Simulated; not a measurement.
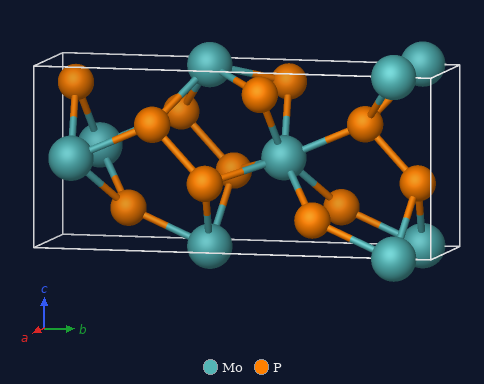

The image is a ball-and-stick drawing of a crystal, viewed slightly off an axis. The parallelepiped is the conventional unit cell. Cell: a = 3.16 Å, b = 11.22 Å, c = 5.01 Å, α = 90.00°, β = 90.00°, γ = 90.00°.

The model was built from a structure listed in the Materials Project. Earlier steps of the study may have refined or changed the cell and positions. The program was used for an electronic-structure calculation on it.

**What can be read from this drawing?**

The solid is MoP₂. It takes space group Cmc2_1 (No. 36) on a base-centred orthorhombic lattice. Cell content 4 Mo, 8 P; Z = 4. Around each Mo lie seven P at about 2.5 Å. P takes two kinds of site: 4a with four Mo and one P (about 2.5 Å to Mo, 2.2 Å to P); 4a with three Mo and one P (about 2.5 Å to Mo, 2.2 Å to P). Some metal-metal contacts may not be counted. The bonds build a three-dimensional framework.

Run with DFT r2SCAN, scalar-relativistic, plane waves, PAW and these settings: plane waves up to 500 eV, k-points about 0.17 Å⁻¹ apart, Gaussian smearing of 0.1 eV, no spin polarisation.

**How large a gap does the method give, if there is one?**

No gap: in this calculation bands cross the Fermi level.

**What does a Bader analysis give?**

Mo +0.89 e; P -0.51 to -0.38 e.

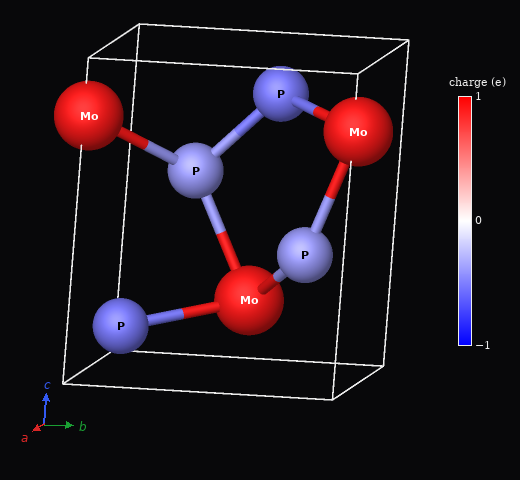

The atoms coloured by those charges. The run's cell of 6 atoms is drawn in a reduced setting, so axes and origin can differ from the first picture.

**Has the structure come to rest?**

No. The largest force is 0.27 eV/Å, on P. The pressure is -1.1 GPa, so the cell would contract.

Time and hardware: a run of the r2SCAN single point behind this (6 atoms in its input) needed 4.1 min on 2 threads of Arm Neoverse V2, with a peak memory of 1.9 GiB. Command: `dft run input.yaml --threads 2 --pin off --max-ram 5120MiB --backend cpu --events-out ev --progress --plain --runs-dir out`. The host was shared, and the program was a development build.
